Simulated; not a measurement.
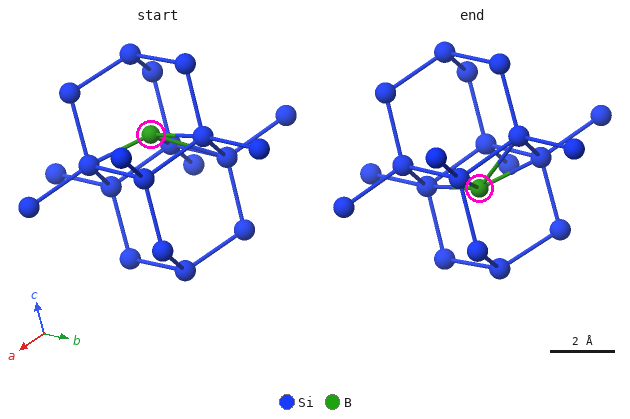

The two relaxed end points of a path for a defect cell of composition Si$_{32}$B (cell charge +1) (33 atoms in the cell). A ball-and-stick model of the atoms within 5.1 Å of the middle of the path, seen from a free direction. The moving atom is ringed, with any periodic copies. Bonds to atoms that aren't drawn are left out.

All numbers below come from DFT PBE, scalar-relativistic, plane waves, PAW.

Run with plane-wave cutoff 420 eV; k-point mesh 2 × 2 × 2; Gaussian smearing 0.02 eV; 5 movable images; climbing image.

What barrier does the band find between them, and by what path?

Answer. The barrier is about 0.34 eV in both directions, with image 3 at the top; the ends have the same energy. The B atom travels furthest, 1.76 Å from end to end, along −c, on a straight line. At the highest image its nearest neighbour (Si) is 2.24 Å away, against 2.26 Å at the start, and the surrounding atoms stand up to 0.07 Å off the mean of their end positions. The band converged in 4 iterations, with a climbing image at the top.

Energies of the converged images:

| image | path (Å) | E (eV) |
| --- | --- | --- |
| 0 | 0.00 | 0.000 |
| 1 | 0.30 | 0.037 |
| 2 | 0.61 | 0.212 |
| 3 | 0.91 | 0.337 |
| 4 | 1.21 | 0.212 |
| 5 | 1.52 | 0.037 |
| 6 | 1.82 | 0.000 |

The geometry at the top of the path:

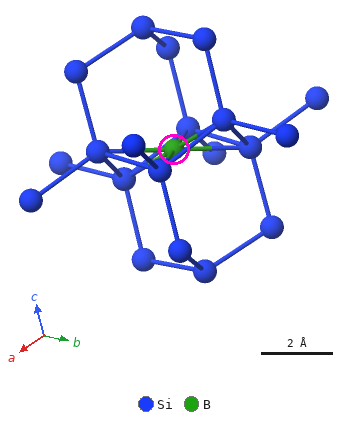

Limits of the set-up: the cell is charged, on a uniform background, and energies carry no finite-size correction.

Cost: 3.5 min on 4 threads of Arm Neoverse V2, on a shared host, peak memory 2.8 GiB.
